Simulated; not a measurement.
Run report: C, nudged elastic band (part 1 of 2)

System: C (R-3m, 2 atoms in the cell).
Method: DFT, LDA, all-electron LAPW, scalar-relativistic, no spin polarisation.

The structure derives from an entry of the Crystallography Open Database. It belongs to a series of runs on one base structure; here: atoms 1 slide by one cell vector a, LAPW in place of PAW files. Figures and captions count atoms from 1; the log counts them from 0 in places.

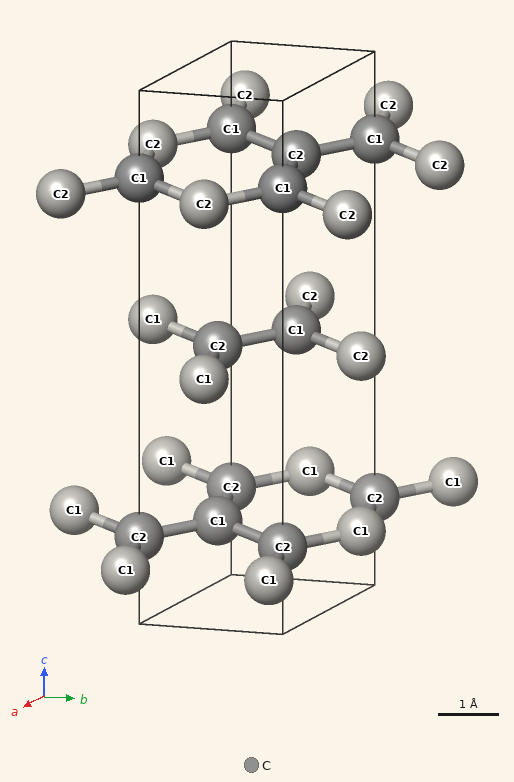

Fig. 1: The starting structure (ball-and-stick view of the cell 3 times as large as that of the calculation, set on its symmetry axes, seen at an oblique angle; neighbours outside the cell are drawn fainter; atoms are numbered from 1 in the order of the input). Near neighbours in the crystal (not all of them lie inside the picture): C has 3 C at 1.42 Å.

## Results in brief

- outcome: converged
- barrier, forward: 8.647 eV
- barrier, backward: 8.647 eV
- space group of the start (tolerance 0.01 Å): R-3m (166)
- electrons in bands (core shells apart): 12
- hardware: 4 threads of Arm Neoverse N1, 98 GiB of memory available, shared host
- wall time: 78 min (CPU time 5.1 h)
- peak memory: 1.9 GiB

## Input file
```yaml
crystal:
  lattice:
    - [1.2280287114, 0.7090027071, 3.3470114498]
    - [-1.2280287114, 0.7090027071, 3.3470114498]
    - [0.0, -1.4180054142, 3.3470114498]
  atoms:
    - { symbol: C, position: [0.836, 0.836, 0.836] }
    - { symbol: C, position: [0.164, 0.164, 0.164] }
kpoints:
  mp_grid: { grid: [11, 11, 11] }
scf:
  occupations: { method: fermi_dirac, width: 0.05 }
hamiltonian:
  xc: lda
  pseudopotentials: { kind: all_electron, lapw: { basis_error: 0.001 } }
output:
  forces: true
neb:
  images: 5
  f_tol: 0.05
  max_iterations: 40
  relax_end_points: true
  final_atoms:
    - { symbol: C, position: [1.836, 0.836, 0.836] }
    - { symbol: C, position: [0.164, 0.164, 0.164] }
```

Launch command:
```bash
dft run input.yaml --threads 4 --pin off --max-ram 4096MiB --backend cpu --events-out ev --progress --plain --runs-dir out
```

## What the program printed
```
Warning: neb: disabling space-group detection — the band's intermediate images generally break the endpoint symmetry, so no spatial operation reduces the k-mesh or symmetrises the density, except that a semilocal band can use its path's symmetry ahead of convergence; time reversal is kept, so that k and −k are solved as one point where they differ and the mesh holds both, and exact exchange and, on two spinor components, a DFT+U term hold to it where the run has them: on two components no moment then forms, and a state that bears one, which a typed moment (crystal.atoms[].spin; refused beside efield: under a hybrid functional) reaches, can lie lower, under hf by electronvolts; crystal.symmetry.detect: false (a key that needs symmetry detection or time reversal refuses this as the deck is read) with time_reversal: false beside it drops time reversal too
Warning: between the path's two end points as given, atom 0 moves 3.635 Å, but a periodic copy of its final position lies 0.000 Å from its initial position (atoms with a nearer copy: 1). The path is placed between the positions as given. If the final geometry was wrapped back into the cell, it goes the long way round and its barrier is wrong: give each position of final_atoms that was wrapped, be it another atom's, in the copy that is meant, in a crystal or on a slab the one nearest to the atom's initial position, of atoms alone in their cell the one beside the others as in crystal.atoms, all in one place with crystal.atoms. If the atom really moves that far, or all atoms stand shifted by as much, ignore this warning
LAPW: plane waves up to 12.173 Å⁻¹, error target 1.0e-3 eV per atom; small_component_spin mean_spin; C in spheres of 0.688 Å, 6 of its electrons in bands, Dirac shells [] (how accurate: hamiltonian.pseudopotentials.lapw.basis_error, Limitations)
Engine: dft, aarch64-unknown-linux-gnu
Pseudopotentials: kind: all_electron
Pseudopotential: C, LAPW, valence charge 6, lapw/all_electron/scalar/gaussian/C, Koelling and Harmon's equation, gaussian nucleus
Functional definition: SPW92
  exchange = slater_x
  correlation = pw_c
parallel-image band execution: 3 concurrent image workers
the walk goes on from step 0 on a new basis, cutoff 690.0 eV. Why: the LAPW basis doesn't serve this geometry: the muffin-tin spheres of C and C overlap: the atoms stand 1.285 Å apart, and the radii add up to 1.376 Å
parallel-image band execution: 3 concurrent image workers
NEB image 0
Crystal: 2 atoms, lattice volume = 17.485 Å³
Basis set: ecut = 689.9734171039736 eV, 717 PW (Γ), FFT grids on a1−a3, a2−a3, a3, exchange–correlation at level 2
Bands: 10, of which v1, the nominal top of the filled ones, is band 6 counted from 1 (5 counted from 0)
Symmetry: 1 space group operations
k-points: 666 of 1331 (time reversal used)
Non-local potential: C, projectors of the file, none
Initial density: superposition of atomic densities (chi_scale 0.1, normalization cell)
Initial wavefunctions: plane waves of lowest kinetic energy (no species holds an atomic orbital)
Functional: x = slater, c = lda
iter 1 solved again at ethr=2.27e-2 eV; its pass at ethr=1.00e-1 eV (dr2=2.72e0 eV) is discarded
SCF iter   1: F=—  HF=-2059.198436 eV  |F-HF|=—  |Δ(HF+E_count)|=         —  Δρ=1.34e-1  dr2=2.74e0  ethr=2.27e-2  ⟨swp⟩=2.0  Hψ=45673  notcnv=0
preconditioner: auto → none  [insulator: Δε(μ)=1.029 eV  Ē_g=19.182 eV  σ=0.050 eV  W_gap=1.00  n_scr=2 (ndim 8)  ℏωp=25.1 eV  f_vac=0.000  D(μ)=0.00/eV (n_scr^D=0)  ε∞_Penn≈2.7]
iter 2 solved again at ethr=1.78e-3 eV; its pass at ethr=2.27e-2 eV (dr2=2.13e-1 eV) is discarded
SCF iter   2: F=—  HF=-2057.954368 eV  |F-HF|=—  |Δ(HF+E_count)|=    1.24e0  Δρ=4.50e-2  dr2=2.11e-1  ethr=1.78e-3  ⟨swp⟩=2.0  Hψ=35277  notcnv=0
SCF iter   3: F=—  HF=-2057.866382 eV  |F-HF|=—  |Δ(HF+E_count)|=   8.80e-2  Δρ=8.48e-3  dr2=3.74e-3  ethr=1.76e-3  ⟨swp⟩=3.0  Hψ=21011  notcnv=0  defer=3
SCF iter   4: F=—  HF=-2057.865319 eV  |F-HF|=—  |Δ(HF+E_count)|=   1.06e-3  Δρ=2.92e-4  dr2=2.04e-5  ethr=3.12e-5  ⟨swp⟩=2.0  Hψ=15121  notcnv=0  defer=2
SCF iter   5: F=—  HF=-2057.865312 eV  |F-HF|=—  |Δ(HF+E_count)|=   7.13e-6  Δρ=6.31e-5  dr2=2.60e-7  ethr=1.70e-7  ⟨swp⟩=3.0  Hψ=17311  notcnv=0
SCF iter   6: F=-2057.865312 eV  HF=-2057.865312 eV  |F-HF|=3.19e-10  |Δ(HF+E_count)|=   3.16e-8  Δρ=7.33e-6  dr2=2.62e-9  ethr=2.16e-9  ⟨swp⟩=2.0  Hψ=14664  notcnv=0
SCF 1 converged in 6 iterations: F = -2057.865312 eV  dr2 = 2.62e-9
NSCF: frozen V_eff on 666 k-points
NEB image 6
iter 1 solved again at ethr=2.27e-2 eV; its pass at ethr=1.00e-1 eV (dr2=2.72e0 eV) is discarded
SCF iter   1: F=—  HF=-2059.198436 eV  |F-HF|=—  |Δ(HF+E_count)|=         —  Δρ=1.34e-1  dr2=2.74e0  ethr=2.27e-2  ⟨swp⟩=2.0  Hψ=45673  notcnv=0
iter 2 solved again at ethr=1.78e-3 eV; its pass at ethr=2.27e-2 eV (dr2=2.13e-1 eV) is discarded
SCF iter   2: F=—  HF=-2057.954368 eV  |F-HF|=—  |Δ(HF+E_count)|=    1.24e0  Δρ=4.50e-2  dr2=2.11e-1  ethr=1.78e-3  ⟨swp⟩=2.0  Hψ=35277  notcnv=0
SCF iter   3: F=—  HF=-2057.866382 eV  |F-HF|=—  |Δ(HF+E_count)|=   8.80e-2  Δρ=8.48e-3  dr2=3.74e-3  ethr=1.76e-3  ⟨swp⟩=3.0  Hψ=21011  notcnv=0  defer=3
SCF iter   4: F=—  HF=-2057.865319 eV  |F-HF|=—  |Δ(HF+E_count)|=   1.06e-3  Δρ=2.92e-4  dr2=2.04e-5  ethr=3.12e-5  ⟨swp⟩=2.0  Hψ=15121  notcnv=0  defer=2
SCF iter   5: F=—  HF=-2057.865312 eV  |F-HF|=—  |Δ(HF+E_count)|=   7.13e-6  Δρ=6.31e-5  dr2=2.60e-7  ethr=1.70e-7  ⟨swp⟩=3.0  Hψ=17311  notcnv=0
SCF iter   6: F=-2057.865312 eV  HF=-2057.865312 eV  |F-HF|=3.22e-10  |Δ(HF+E_count)|=   3.16e-8  Δρ=7.33e-6  dr2=2.62e-9  ethr=2.16e-9  ⟨swp⟩=2.0  Hψ=14664  notcnv=0
SCF 2 converged in 6 iterations: F = -2057.865312 eV  dr2 = 2.62e-9
[... from here on the iterations of each SCF are left out, up to the last one ...]
NSCF: frozen V_eff on 666 k-points
NEB end point (image 0): max|allowed force component| = 9.117e-1 eV/Å (the criterion of neb.relax_end_points is 1.000e-2)
NEB end point (image 6): max|allowed force component| = 9.117e-1 eV/Å (the criterion of neb.relax_end_points is 1.000e-2)
NEB image 0, for its relaxation
Initial density: handed on by an earlier stage of this run
Initial wavefunctions: those handed on with the density
preconditioner: auto → none  [insulator: Δε(μ)=0.935 eV  Ē_g=18.266 eV  σ=0.050 eV  W_gap=1.00  n_scr=2 (ndim 8)  ℏωp=25.1 eV  f_vac=0.075  D(μ)=0.00/eV (n_scr^D=0)  ε∞_Penn≈2.9]
SCF 3 converged in 2 iterations: F = -2057.865312 eV  dr2 = 6.26e-10
NEB image 0, for its relaxation
preconditioner: auto → none  [insulator: Δε(μ)=1.060 eV  Ē_g=18.283 eV  σ=0.050 eV  W_gap=1.00  n_scr=2 (ndim 8)  ℏωp=25.1 eV  f_vac=0.070  D(μ)=0.00/eV (n_scr^D=0)  ε∞_Penn≈2.9]
SCF 4 converged in 4 iterations: F = -2057.887925 eV  dr2 = 9.54e-10
NEB image 0, for its relaxation
preconditioner: auto → none  [insulator: Δε(μ)=1.038 eV  Ē_g=18.282 eV  σ=0.050 eV  W_gap=1.00  n_scr=2 (ndim 8)  ℏωp=25.1 eV  f_vac=0.069  D(μ)=0.00/eV (n_scr^D=0)  ε∞_Penn≈2.9]
SCF 5 converged in 3 iterations: F = -2057.889303 eV  dr2 = 3.18e-9
NEB image 0, for its relaxation
preconditioner: auto → none  [insulator: Δε(μ)=0.824 eV  Ē_g=18.282 eV  σ=0.050 eV  W_gap=1.00  n_scr=2 (ndim 8)  ℏωp=25.1 eV  f_vac=0.069  D(μ)=0.00/eV (n_scr^D=0)  ε∞_Penn≈2.9]
SCF 6 converged in 5 iterations: F = -2057.883765 eV  dr2 = 2.48e-11
NEB image 0, for its relaxation
preconditioner: auto → none  [insulator: Δε(μ)=0.804 eV  Ē_g=18.282 eV  σ=0.050 eV  W_gap=1.00  n_scr=2 (ndim 8)  ℏωp=25.1 eV  f_vac=0.069  D(μ)=0.00/eV (n_scr^D=0)  ε∞_Penn≈2.9]
SCF 7 converged in 6 iterations: F = -2057.883765 eV  dr2 = 7.08e-12
NEB image 0, for its relaxation
preconditioner: auto → none  [insulator: Δε(μ)=0.809 eV  Ē_g=18.282 eV  σ=0.050 eV  W_gap=1.00  n_scr=2 (ndim 8)  ℏωp=25.1 eV  f_vac=0.069  D(μ)=0.00/eV (n_scr^D=0)  ε∞_Penn≈2.9]
SCF 8 converged in 6 iterations: F = -2057.883694 eV  dr2 = 6.38e-12
NEB image 0, for its relaxation
preconditioner: auto → none  [insulator: Δε(μ)=0.889 eV  Ē_g=18.282 eV  σ=0.050 eV  W_gap=1.00  n_scr=2 (ndim 8)  ℏωp=25.1 eV  f_vac=0.069  D(μ)=0.00/eV (n_scr^D=0)  ε∞_Penn≈2.9]
SCF 9 converged in 6 iterations: F = -2057.883836 eV  dr2 = 2.06e-11
NEB image 0, for its relaxation
preconditioner: auto → none  [insulator: Δε(μ)=1.017 eV  Ē_g=18.282 eV  σ=0.050 eV  W_gap=1.00  n_scr=2 (ndim 8)  ℏωp=25.1 eV  f_vac=0.069  D(μ)=0.00/eV (n_scr^D=0)  ε∞_Penn≈2.9]
SCF 10 converged in 4 iterations: F = -2057.889303 eV  dr2 = 1.07e-8
NEB image 0
SCF 11 converged in 2 iterations: F = -2057.889303 eV  dr2 = 1.29e-9
NSCF: frozen V_eff on 666 k-points
NEB end point (image 0): relaxed in 36 SCF iterations, 0.023991 eV lower, largest move of an atom 0.026 Å; tested for a saddle point, 0 escaped on the way
NEB image 6, for its relaxation
SCF 12 converged in 2 iterations: F = -2057.865312 eV  dr2 = 6.26e-10
NEB image 6, for its relaxation
SCF 13 converged in 4 iterations: F = -2057.887925 eV  dr2 = 9.54e-10
NEB image 6, for its relaxation
SCF 14 converged in 3 iterations: F = -2057.889303 eV  dr2 = 3.18e-9
NEB image 6, for its relaxation
SCF 15 converged in 5 iterations: F = -2057.883765 eV  dr2 = 2.48e-11
NEB image 6, for its relaxation
SCF 16 converged in 6 iterations: F = -2057.883765 eV  dr2 = 7.08e-12
NEB image 6, for its relaxation
SCF 17 converged in 6 iterations: F = -2057.883694 eV  dr2 = 6.44e-12
NEB image 6, for its relaxation
SCF 18 converged in 6 iterations: F = -2057.883836 eV  dr2 = 2.06e-11
NEB image 6, for its relaxation
SCF 19 converged in 4 iterations: F = -2057.889303 eV  dr2 = 1.07e-8
NEB image 6
SCF 20 converged in 2 iterations: F = -2057.889303 eV  dr2 = 1.29e-9
NSCF: frozen V_eff on 666 k-points
NEB end point (image 6): relaxed in 36 SCF iterations, 0.023991 eV lower, largest move of an atom 0.026 Å; tested for a saddle point, 0 escaped on the way
NEB image 1
NEB image 1
preconditioner: auto → none  [metal: Δε(μ)=0.016 eV  Ē_g=16.747 eV  σ=0.050 eV  W_gap=0.08  n_scr=2 (ndim 8)  ℏωp=25.1 eV  f_vac=0.000  D(μ)=0.33/eV (n_scr^D=0)  sad-step TF]
SCF 21 converged in 6 iterations: F = -2054.822185 eV  dr2 = 4.39e-8
NEB image 2
NEB image 2
preconditioner: auto → none  [metal: Δε(μ)=0.006 eV  Ē_g=12.208 eV  σ=0.050 eV  W_gap=0.03  n_scr=2 (ndim 8)  ℏωp=25.1 eV  f_vac=0.000  D(μ)=0.76/eV (n_scr^D=2)  sad-step TF]
SCF 22 converged in 7 iterations: F = -2050.832790 eV  dr2 = 9.99e-9
NEB image 3
preconditioner: auto → none  [metal: Δε(μ)=0.011 eV  Ē_g=10.429 eV  σ=0.050 eV  W_gap=0.06  n_scr=2 (ndim 8)  ℏωp=25.1 eV  f_vac=0.000  D(μ)=0.81/eV (n_scr^D=2)  sad-step TF]
SCF 23 converged in 6 iterations: F = -2049.070467 eV  dr2 = 1.06e-8
NEB image 4
NEB image 4
preconditioner: auto → none  [metal: Δε(μ)=0.004 eV  Ē_g=12.588 eV  σ=0.050 eV  W_gap=0.02  n_scr=2 (ndim 8)  ℏωp=25.1 eV  f_vac=0.000  D(μ)=0.92/eV (n_scr^D=8)  sad-step TF]
SCF 24 converged in 6 iterations: F = -2050.590627 eV  dr2 = 3.27e-8
NEB image 5
preconditioner: auto → none  [metal: Δε(μ)=0.033 eV  Ē_g=16.763 eV  σ=0.050 eV  W_gap=0.17  n_scr=2 (ndim 8)  ℏωp=25.1 eV  f_vac=0.000  D(μ)=0.37/eV (n_scr^D=2)  sad-step TF]
SCF 25 converged in 6 iterations: F = -2054.441208 eV  dr2 = 1.06e-8
NEB iter   1: max|band force component| = 3.532e0 eV/Å  barrier→ = 8.8188 eV  barrier← = 8.8188 eV  Δτ_max = 0.0528 Å  (47 SCF iters)
NEB image 1
preconditioner: auto → none  [metal: Δε(μ)=0.015 eV  Ē_g=16.279 eV  σ=0.050 eV  W_gap=0.08  n_scr=2 (ndim 8)  ℏωp=25.1 eV  f_vac=0.009  D(μ)=0.40/eV (n_scr^D=2)]
SCF 26 converged in 5 iterations: F = -2054.770821 eV  dr2 = 3.23e-9
NEB image 2
preconditioner: auto → none  [metal: Δε(μ)=0.014 eV  Ē_g=12.322 eV  σ=0.050 eV  W_gap=0.07  n_scr=2 (ndim 8)  ℏωp=25.1 eV  f_vac=0.000  D(μ)=0.81/eV (n_scr^D=2)]
SCF 27 converged in 6 iterations: F = -2050.967174 eV  dr2 = 6.24e-8
NEB image 3
preconditioner: auto → none  [metal: Δε(μ)=0.029 eV  Ē_g=10.567 eV  σ=0.050 eV  W_gap=0.14  n_scr=2 (ndim 8)  ℏωp=25.1 eV  f_vac=0.000  D(μ)=0.80/eV (n_scr^D=2)]
SCF 28 converged in 6 iterations: F = -2049.189659 eV  dr2 = 2.93e-8
NEB image 4
preconditioner: auto → none  [metal: Δε(μ)=0.005 eV  Ē_g=12.784 eV  σ=0.050 eV  W_gap=0.02  n_scr=2 (ndim 8)  ℏωp=25.1 eV  f_vac=0.000  D(μ)=0.93/eV (n_scr^D=8)]
SCF 29 converged in 5 iterations: F = -2050.630204 eV  dr2 = 2.71e-8
NEB image 5
preconditioner: auto → none  [metal: Δε(μ)=0.084 eV  Ē_g=16.015 eV  σ=0.050 eV  W_gap=0.36  n_scr=2 (ndim 8)  ℏωp=25.1 eV  f_vac=0.000  D(μ)=0.27/eV (n_scr^D=0)]
SCF 30 converged in 6 iterations: F = -2054.505602 eV  dr2 = 3.99e-9
NEB iter   2: max|band force component| = 1.127e0 eV/Å  barrier→ = 8.6996 eV  barrier← = 8.6996 eV  Δτ_max = 0.1945 Å  (28 SCF iters)
[... from here on the SCF iterations and repeated set-up lines of each step are left out, up to the last step ...]
NEB image 1
SCF 31 converged in 5 iterations: F = -2054.669645 eV  dr2 = 7.30e-8
NEB image 2
SCF 32 converged in 8 iterations: F = -2050.145599 eV  dr2 = 3.60e-8
NEB image 3
SCF 33 converged in 8 iterations: F = -2049.723602 eV  dr2 = 2.00e-8
NEB image 4
SCF 34 converged in 7 iterations: F = -2050.414217 eV  dr2 = 6.60e-9
NEB image 5
SCF 35 converged in 6 iterations: F = -2054.123848 eV  dr2 = 5.26e-9
NEB iter   3: max|band force component| = 2.016e0 eV/Å  barrier→ = 8.1657 eV  barrier← = 8.1657 eV  Δτ_max = 0.1011 Å  (34 SCF iters)
NEB image 1
SCF 36 converged in 6 iterations: F = -2054.368240 eV  dr2 = 4.90e-8
NEB image 2
SCF 37 converged in 7 iterations: F = -2049.717077 eV  dr2 = 8.34e-8
NEB image 3
SCF 38 converged in 8 iterations: F = -2049.995507 eV  dr2 = 5.82e-9
NEB image 4
SCF 39 converged in 7 iterations: F = -2050.378618 eV  dr2 = 5.55e-10
NEB image 5
SCF 40 converged in 4 iterations: F = -2053.884758 eV  dr2 = 5.29e-8
NEB iter   4: max|band force component| = 5.589e-1 eV/Å  barrier→ = 8.1722 eV  barrier← = 8.1722 eV  Δτ_max = 0.0702 Å  (32 SCF iters)
NEB image 1
SCF 41 converged in 6 iterations: F = -2054.089967 eV  dr2 = 1.49e-8
NEB image 2
SCF 42 converged in 7 iterations: F = -2049.519181 eV  dr2 = 5.93e-8
NEB image 3
SCF 43 converged in 7 iterations: F = -2049.920396 eV  dr2 = 4.30e-9
NEB image 4
SCF 44 converged in 5 iterations: F = -2050.358575 eV  dr2 = 1.08e-8
NEB image 5
SCF 45 converged in 4 iterations: F = -2053.804694 eV  dr2 = 1.89e-8
NEB iter   5: max|band force component| = 5.907e-1 eV/Å  barrier→ = 8.3701 eV  barrier← = 8.3701 eV  Δτ_max = 0.0354 Å  (29 SCF iters)
NEB image 1
SCF 46 converged in 6 iterations: F = -2054.139033 eV  dr2 = 6.54e-8
NEB image 2
SCF 47 converged in 6 iterations: F = -2049.544850 eV  dr2 = 6.54e-9
NEB image 3
SCF 48 converged in 6 iterations: F = -2049.965418 eV  dr2 = 4.57e-8
NEB image 4
SCF 49 converged in 6 iterations: F = -2050.428461 eV  dr2 = 7.55e-10
NEB image 5
SCF 50 converged in 6 iterations: F = -2054.001348 eV  dr2 = 2.11e-9
NEB iter   6: max|band force component| = 2.956e0 eV/Å  barrier→ = 8.3445 eV  barrier← = 8.3445 eV  CI = image 2  Δτ_max = 0.0698 Å  (30 SCF iters)
NEB image 1
SCF 51 converged in 7 iterations: F = -2053.527860 eV  dr2 = 1.01e-9
NEB image 2
SCF 52 converged in 6 iterations: F = -2049.271816 eV  dr2 = 5.64e-8
NEB image 3
SCF 53 converged in 6 iterations: F = -2050.018615 eV  dr2 = 7.45e-8
NEB image 4
SCF 54 converged in 5 iterations: F = -2050.612238 eV  dr2 = 6.28e-8
NEB image 5
SCF 55 converged in 6 iterations: F = -2054.406185 eV  dr2 = 2.02e-8
NEB iter   7: max|band force component| = 8.905e-1 eV/Å  barrier→ = 8.6175 eV  barrier← = 8.6175 eV  CI = image 2  Δτ_max = 0.0810 Å  (30 SCF iters)
NEB image 1
SCF 56 converged in 5 iterations: F = -2053.248058 eV  dr2 = 4.02e-8
NEB image 2
SCF 57 converged in 6 iterations: F = -2049.244526 eV  dr2 = 4.67e-9
NEB image 3
SCF 58 converged in 6 iterations: F = -2050.083108 eV  dr2 = 9.30e-8
NEB image 4
SCF 59 converged in 6 iterations: F = -2050.912282 eV  dr2 = 1.20e-9
NEB image 5
SCF 60 converged in 6 iterations: F = -2054.871573 eV  dr2 = 4.80e-9
```
